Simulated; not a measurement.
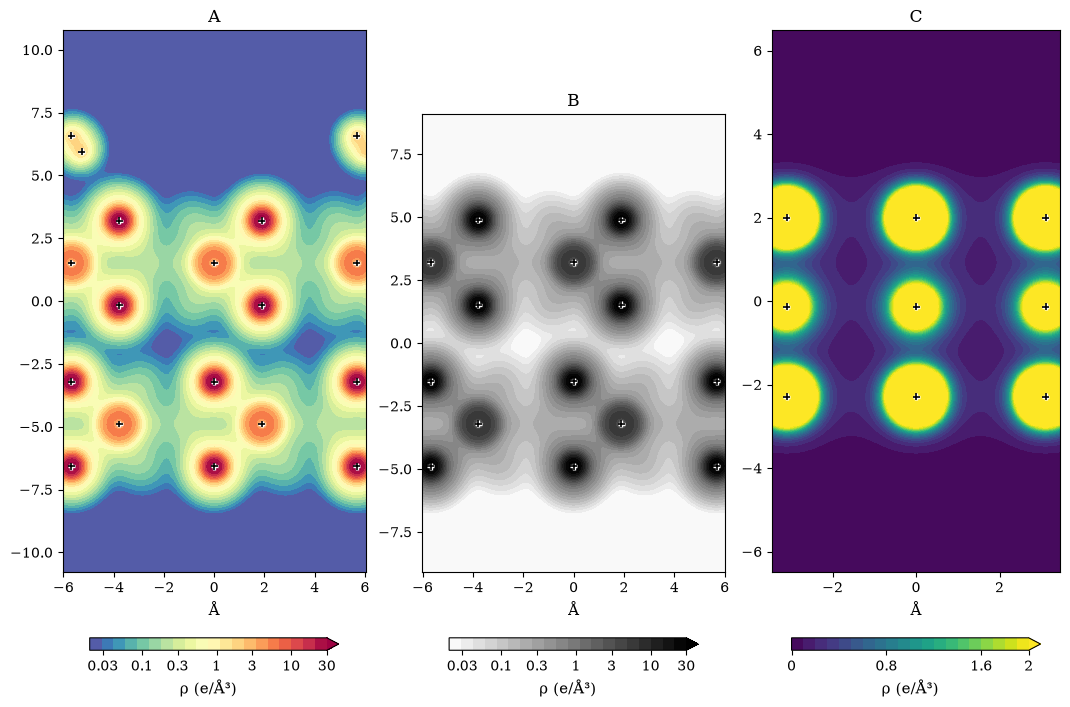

The valence charge density (pseudo) of 3 systems, each on a plane through atoms (crosses mark nuclei in the plane).

Theory: DFT PBE+D3(BJ), scalar-relativistic, plane waves, PAW.

System 1: HW$_{4}$Se$_{8}$ (slab), the (110) plane of the calculation cell, a cut from vacuum to vacuum. 

```cif
data_structure
_symmetry_space_group_name_H-M 'P 1'
_symmetry_Int_Tables_number 1
_cell_length_a 6.5581
_cell_length_b 6.5581
_cell_length_c 28.4559
_cell_angle_alpha 90.000
_cell_angle_beta 90.000
_cell_angle_gamma 120.000
_cell_volume 1059.87
loop_
_atom_site_label
_atom_site_type_symbol
_atom_site_fract_x
_atom_site_fract_y
_atom_site_fract_z
_atom_site_occupancy
Se1 Se 0.16667 0.33333 0.28114 1
Se2 Se 0.16667 0.83333 0.28114 1
Se3 Se 0.66667 0.33333 0.28114 1
Se4 Se 0.66667 0.83333 0.28114 1
W1 W 0.33333 0.16667 0.34033 1
W2 W 0.33333 0.66667 0.34033 1
W3 W 0.83333 0.16667 0.34033 1
W4 W 0.83333 0.66667 0.34033 1
Se5 Se 0.16667 0.33333 0.39952 1
Se6 Se 0.16667 0.83333 0.39952 1
Se7 Se 0.66667 0.33333 0.39952 1
Se8 Se 0.66667 0.83333 0.39952 1
Se9 Se 0.33317 0.16633 0.50621 1
Se10 Se 0.33327 0.66645 0.50621 1
Se11 Se 0.83324 0.16638 0.50622 1
Se12 Se 0.83333 0.66646 0.50625 1
W5 W 0.16658 0.33308 0.56546 1
W6 W 0.16676 0.83314 0.56548 1
W7 W 0.66644 0.33291 0.56545 1
W8 W 0.66656 0.83318 0.56548 1
Se13 Se 0.33326 0.16657 0.62475 1
Se14 Se 0.33339 0.66629 0.62477 1
Se15 Se 0.83326 0.16648 0.62475 1
Se16 Se 0.83313 0.66625 0.62467 1
H1 H 0.69932 0.79561 0.72110 1
H2 H 0.65666 0.82337 0.74341 1
```

System 2: WSe$_{2}$ (slab), the (110) plane of the calculation cell, a cut from vacuum to vacuum. 

System 3: NbN (slab), the (100) plane of the calculation cell, a cut from vacuum to vacuum. Relaxed with some atoms held in place (force components of up to 1.2 eV/Å remain on those).

```cif
data_structure
_symmetry_space_group_name_H-M 'P 1'
_symmetry_Int_Tables_number 1
_cell_length_a 6.2012
_cell_length_b 6.2012
_cell_length_c 20.3849
_cell_angle_alpha 90.000
_cell_angle_beta 90.000
_cell_angle_gamma 90.000
_cell_volume 783.89
loop_
_atom_site_label
_atom_site_type_symbol
_atom_site_fract_x
_atom_site_fract_y
_atom_site_fract_z
_atom_site_occupancy
Nb1 Nb 0.50000 0.50000 0.39245 1
Nb2 Nb 0.50000 0.00000 0.39245 1
Nb3 Nb 0.00000 0.50000 0.39245 1
Nb4 Nb 0.00000 0.00000 0.39245 1
N1 N 0.25000 0.25000 0.39245 1
N2 N 0.25000 0.75000 0.39245 1
N3 N 0.75000 0.25000 0.39245 1
N4 N 0.75000 0.75000 0.39245 1
Nb5 Nb 0.75000 0.75000 0.50179 1
Nb6 Nb 0.75000 0.25000 0.50179 1
Nb7 Nb 0.25000 0.75000 0.50179 1
Nb8 Nb 0.25000 0.25000 0.50179 1
N5 N 0.50000 0.50000 0.49816 1
N6 N 0.50000 0.00000 0.49816 1
N7 N 0.00000 0.50000 0.49816 1
N8 N 0.00000 0.00000 0.49816 1
Nb9 Nb 0.00000 0.00000 0.60242 1
Nb10 Nb 0.00000 0.50000 0.60242 1
Nb11 Nb 0.50000 0.00000 0.60242 1
Nb12 Nb 0.50000 0.50000 0.60242 1
N9 N 0.75000 0.75000 0.61678 1
N10 N 0.75000 0.25000 0.61678 1
N11 N 0.25000 0.75000 0.61678 1
N12 N 0.25000 0.25000 0.61678 1
```

Match each panel to its system.

Answer. Panel A is system 1, HW$_{4}$Se$_{8}$: the plane holds Se, W and H. H–H (0.75 Å): the density is about 1.8 e/Å³ at the midpoint. Panel B is system 2, WSe$_{2}$: the plane holds Se and W. W–Se (2.53 Å): the density is about 0.55 e/Å³ at the midpoint. Panel C is system 3, NbN: the plane holds Nb and N. Nb–N (2.13 Å): ρ is about 0.67 e/Å³ halfway.

Wall time of the runs: PBE+D3(BJ) single point (26 atoms), 69 s; PBE+D3(BJ) relaxation (2 runs, 24 atoms), 42 s to 2 min each. They ran on 4 threads of Arm Neoverse V2 or Intel Xeon Platinum 8223CL (Skylake/Cascade Lake). Launch command: `dft run input.yaml --threads 4 --pin off --max-ram 10240MiB --backend cpu --events-out ev --progress --plain --runs-dir out`. The times give a sense of scale, and aren't a controlled comparison. The hosts were shared, and the program was a development build.
